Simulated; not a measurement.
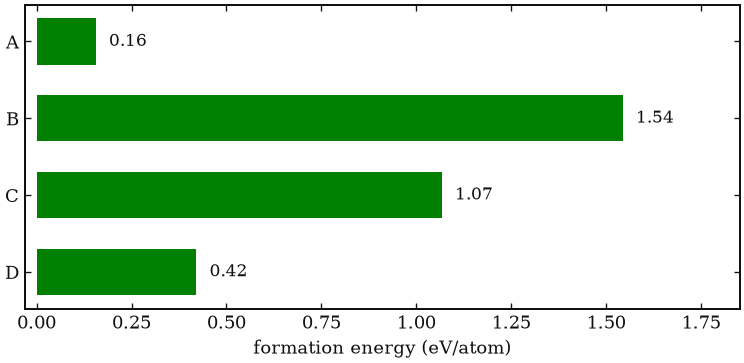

The picture above shows the formation energies of the crystals made by putting other elements on the sites of Ge for Ge, space group P6_3/mmc (No. 194). The labels are replaced by letters. In alphabetical order the cases are: As; Ir; Mn; Zr.

Structure:
```cif
data_structure
_symmetry_space_group_name_H-M 'P 1'
_symmetry_Int_Tables_number 1
_cell_length_a 4.0582
_cell_length_b 4.0582
_cell_length_c 6.6925
_cell_angle_alpha 90.000
_cell_angle_beta 90.000
_cell_angle_gamma 120.000
_cell_volume 95.45
loop_
_atom_site_label
_atom_site_type_symbol
_atom_site_fract_x
_atom_site_fract_y
_atom_site_fract_z
_atom_site_occupancy
Ge1 Ge 0.66667 0.33333 0.06279 1
Ge2 Ge 0.33333 0.66667 0.56279 1
Ge3 Ge 0.66667 0.33333 0.43721 1
Ge4 Ge 0.33333 0.66667 0.93721 1
```

Computed with an electronic-structure code: elements put in turn on all sites of one element of the given relaxed cell, each crystal relaxed again keeping its symmetry; energy over elements is per atom, over the elements' standard states; plane waves with PAW datasets, Γ-centred k mesh; energies extrapolated to zero smearing. Level: PBE, no spin polarisation.

- wave cutoff: 420 eV

> Which letter stands for which element in place of Ge?

A: As (0.16 eV/atom); B: Zr (1.54 eV/atom); C: Ir (1.07 eV/atom); D: Mn (0.42 eV/atom).

Caveats: no spin polarisation, a magnetic state may lie lower; structure snapped to symmetry.

Run times: 5 timed runs behind this (PBE cell relaxation; inputs of 4 atoms) took 22 to 56 s of wall time each (median 48 s), on one thread of Arm Neoverse V2. Launch command: `dft run input.yaml --threads 1 --pin off --max-ram 2560MiB --backend cpu --events-out ev --progress --plain --runs-dir out`. The hosts were shared, so the times are rough. The program was a development build.
